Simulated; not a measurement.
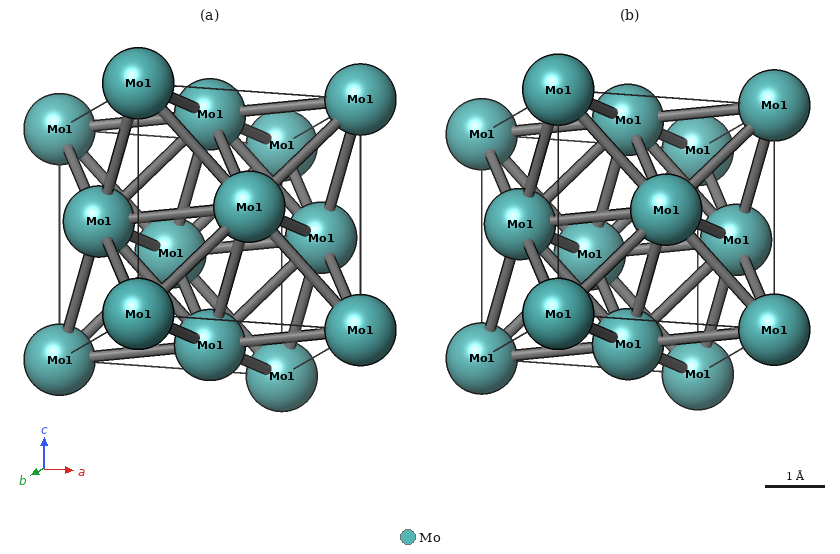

Left: a symmetric starting cell of Mo. Right: the same structure after one change, at the same scale. The picture is a ball-and-stick view of the conventional cell (4 times the calculation's cell), seen from a free direction. Lengths and directions refer to the drawn axes.

The calculation used DFT PBEsol, scalar-relativistic, plane waves, PAW. (plane-wave cutoff 420 eV; k-point mesh 18 × 18 × 18; occupations gaussian; smearing width 0.1 eV; no spin polarisation)

### Which change leads from the left to the right?

All lengths are scaled by −2.8 % (volume −8.1 %), the atoms keeping their fractional coordinates. No relaxation follows. The starting cell wasn't computed here and needn't be at equilibrium, so the pressure needn't be due to the change alone.

### How do the computed properties respond?

The pressure is 8.9 GPa (not all of it need come from the change, since the unchanged cell can be under pressure at this level too). All forces vanish by symmetry. Some distances before and after: Mo–Mo 2.850 → 2.771 Å. The space group stays Fm-3m (No. 225).

Run time: the PBEsol single point behind this took 4.2 s of wall time on one thread (processor not recorded). Command: `dft run input.yaml --threads 1 --pin off --max-ram 1331MiB --backend cpu --events-out ev --progress --plain --runs-dir out`. The program was a development build.
